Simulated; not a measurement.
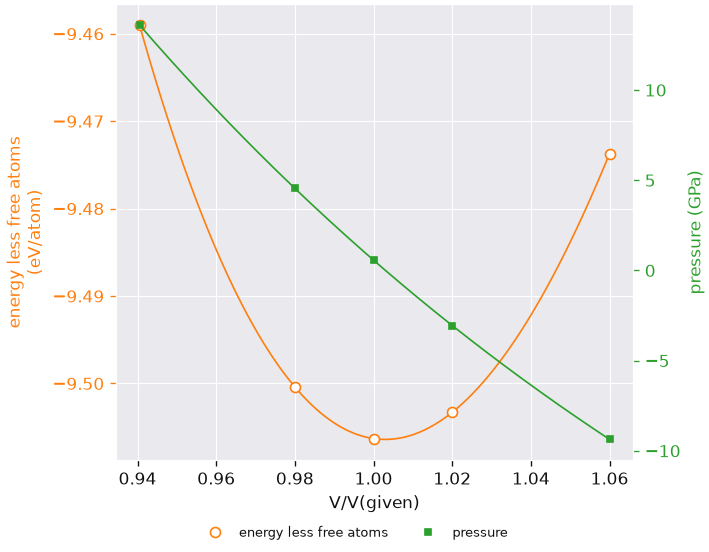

The picture above shows the energy less free atoms and pressure against V/V(given) for Ta, space group Fm-3m (No. 225).

The given structure:
```yaml
crystal:
  lattice:
    - [0.00000, 2.11000, 2.11000]
    - [2.11000, 0.00000, 2.11000]
    - [2.11000, 2.11000, 0.00000]
  atoms:
    - { symbol: Ta, position: [0.00000, 0.00000, 0.00000] }
```

Computed with an electronic-structure code: periodic Kohn-Sham DFT of a crystal at fixed atoms, scaled to the stated factor times the given cell; pressure positive in compression, energy less spherical unpolarised free atoms. Level: PBE.

```csv
setting,value
method,all-electron LAPW
relativity,scalar
k mesh,15×15×15
occupations,Fermi–Dirac
smearing width,0.08 eV
basis error target,0.5 (meV/atom)
nucleus,Gaussian
```

V(given) is 18.79 Å³/atom.

**What equilibrium volume and bulk modulus follow from the curve?**

A third-order Birch–Murnaghan fit gives V0 = 18.84 Å³/atom, B0 = 188 GPa and B′ = 3.8.

**Read off the course of the pressure.**

It falls from 13.6 GPa at V/V(given) 0.941 to −9.4 GPa at 1.060, and changes sign near 1.003.

Limits of the calculation: no spin-orbit coupling on heavy atoms.

Cost: 5 timed runs behind this took 15 to 18 s of wall time each (median 15 s), on one thread (processor not recorded). The program was a development build.
